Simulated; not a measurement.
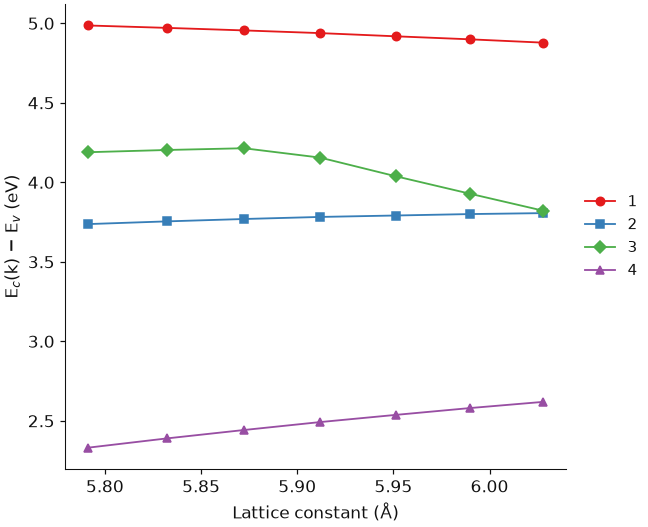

Lowest conduction level at each named k point, counted from the valence-band top at Γ. The curves are numbered.

System: rocksalt CaSe, space group Fm-3m (No. 225), 2 atoms in the primitive cell. The cell is scaled uniformly. Computed with an electronic-structure code: r2SCAN, all-electron LAPW, no spin polarisation, no spin-orbit coupling, 8×8×8 k mesh.

### Which curve belongs to which k point: K, W, X and Γ?

1 is W; 2 is K; 3 is Γ; 4 is X. X rises by 0.29 eV, K rises by 0.07 eV, Γ falls by 0.37 eV and W falls by 0.11 eV.

### Which of these conduction levels is lowest, and does that change?

The lowest is the one at X, over the whole range, so among these points the gap stays indirect.

Spin-orbit coupling is left out, which matters for Se. LDA, GGA and most meta-GGA functionals understate gaps.

Timing: 7 timed runs behind this (inputs of 2 atoms) needed 7.6 to 12 s of wall time each (median 8.3 s), on one thread of Arm Neoverse V1. The hosts were shared with other jobs. The program was a development build.
